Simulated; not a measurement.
## Electronic structure of TiAl3 in real space

Input file:

```
crystal:
  lattice:
    - [-3.8453468585, 0.0, 0.0]
    - [0.0, -3.8453468585, 0.0]
    - [0.0, 0.0, 19.2456191869]
  atoms:
    - { symbol: Ti, position: [0.0, 0.0, 0.3920351079] }
    - { symbol: Ti, position: [0.5, 0.5, 0.1680150462] }
    - { symbol: Ti, position: [0.0, 0.0, 0.8400752312] }
    - { symbol: Ti, position: [0.5, 0.5, 0.6160551695] }
    - { symbol: Al, position: [0.5, 0.5, 0.3920351079] }
    - { symbol: Al, position: [1.0, 1.0, 0.1680150462] }
    - { symbol: Al, position: [0.5, 0.5, 0.8400752312] }
    - { symbol: Al, position: [1.0, 1.0, 0.6160551695] }
    - { symbol: Al, position: [0.5, 0.0, 0.2800250771] }
    - { symbol: Al, position: [0.0, 0.5, 0.0560050154] }
    - { symbol: Al, position: [0.5, 0.0, 0.7280652004] }
    - { symbol: Al, position: [0.0, 0.5, 0.5040451387] }
    - { symbol: Al, position: [0.0, 0.5, 0.2800250771] }
    - { symbol: Al, position: [0.5, 0.0, 0.0560050154] }
    - { symbol: Al, position: [0.0, 0.5, 0.7280652004] }
    - { symbol: Al, position: [0.5, 0.0, 0.5040451387] }
basis:
  ecutwfc: 420
kpoints:
  mp_grid: { grid: [12, 12, 3] }
hamiltonian:
  xc: pbe
scf:
  occupations: { method: gaussian, width: 0.15 }
output:
  forces: true
  stress: true
  eigenvalues: true
  write_density: true
  write_potential: true
  elf: true
  volumetric_format: npy
```

Launched as:

```sh
dft run input.yaml --threads 2 --pin off --max-ram 5120MiB --backend cpu --events-out ev --progress --plain --runs-dir out
```

Below, planes, directions and counts refer to the conventional cell (a = 3.85 Å, b = 3.85 Å, c = 19.25 Å, α = 90.00°, β = 90.00°, γ = 90.00°).

Space group P4mm; a cell that goes back to a database of computed crystals (as listed there, or changed since), not necessarily the ambient phase; not relaxed (largest force 0.7 eV/Å); computed without spin polarisation.

Computed with an electronic-structure code, DFT PBE, scalar-relativistic, plane waves, PAW.

In a PAW calculation such maps are meaningful between the atoms, not at the nuclei.

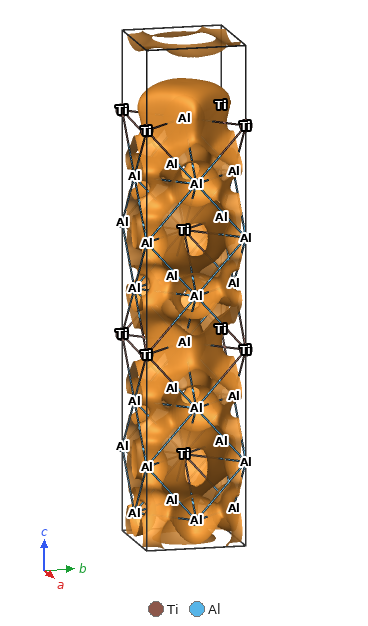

Figure 1. Isosurface of the electron localisation function at 0.55 (orange), seen slightly off an axis. Only the valence region is drawn (cores and ρ < 0.01 e/Å³ removed). Sticks mark near contacts.

> What do the ELF domains correspond to?

At this value the surface marks out sheets that run through the cell in two directions, counted in one cell of 16 atoms. Any copies at cell faces, edges or corners count once.


Ti–Al (2.72 Å): the ELF is about 0.35 at the midpoint. Al–Al (2.72 Å): the ELF peaks at about 0.70 between the atoms.

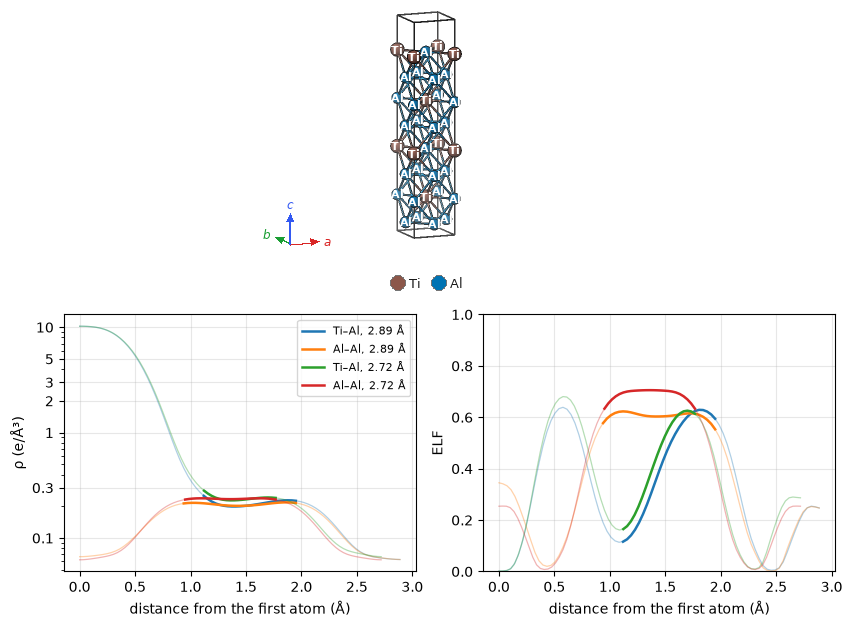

Figure 2. Valence pseudo-density and ELF along straight lines between neighbouring atoms. Thin, pale parts lie inside the atomic spheres. The structure is drawn too.

> What can be read from the curves?

Ti–Al (2.89 Å): the density is about 0.2 e/Å³ at the midpoint; the ELF is about 0.40 at the midpoint.
Al–Al (2.89 Å): ρ at the midpoint is about 0.2 e/Å³; the ELF peaks at about 0.60 between the atoms.
Ti–Al (2.72 Å): ρ at the midpoint is about 0.23 e/Å³; the ELF is about 0.35 at the midpoint.
Al–Al (2.72 Å): the density is about 0.23 e/Å³ at the midpoint; the ELF peaks at about 0.70 between the atoms.

> Metal or insulator at this level of theory?

It is gapless in this calculation (a metal or semimetal).

Time and hardware: the PBE single point behind this (16 atoms in its input) took 62 s of wall time on 2 threads of Intel Xeon Platinum 8259CL (Skylake/Cascade Lake), with a peak memory of 1 GiB. The host was shared with other jobs. The program was a development build.
